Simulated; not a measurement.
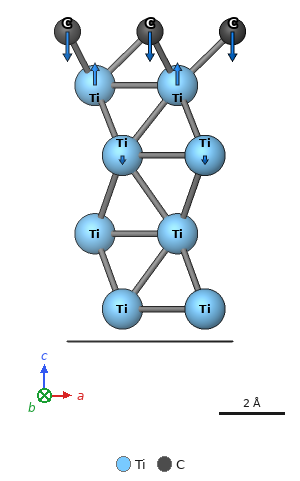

This is a constrained relaxation of a slab of composition Ti$_{4}$C (cut from the P6_3/mmc phase). The starting structure is drawn; blue arrows show the displacements, 2 times their true length.

The picture is a ball-and-stick view of the 2 × 2 repeat of the cell, outlined in the plane, without the vacuum, seen along the b axis.

Case: C put at a hollow Ti-Ti-Ti site. The slab is the (0 0 1) face of Ti with C on it. 2 atoms are held fixed.

The calculation used an electronic-structure code, DFT r2SCAN, scalar-relativistic, plane waves, PAW. Set-up: plane-wave cutoff 500 eV; k-point mesh 12 × 12 × 1; occupations gaussian; smearing width 0.1 eV; no spin polarisation; dipole correction; atoms relaxed in a fixed cell; force threshold 0.03 eV/Å; at most 70 steps.

**What happened in the run?**

The C atom moves most: 0.47 Å along the normal (−c). By element the largest moves are C 0.47 Å, Ti 0.36 Å. The cell stays as it was. Among the contacts that change: C–Ti 2.372 → 1.887 Å, Ti–Ti 2.741 → 3.156 Å, Ti–Ti 2.949 → 2.828 Å. Bond angles that change, for instance: Ti–C–Ti 76.4° → 102.1°. Over 5 geometry steps the energy falls by 1.898 eV per cell of the calculation. The largest force component left free by the constraints goes from 3.4 to 0.0084 eV/Å. The run took 3 min on 1 thread of Arm Neoverse V2, on a shared host, peak memory 0.89 GiB.

Limits of the set-up: the periodic images lie only 2.9 Å apart, so the values are limited by the cell's size.
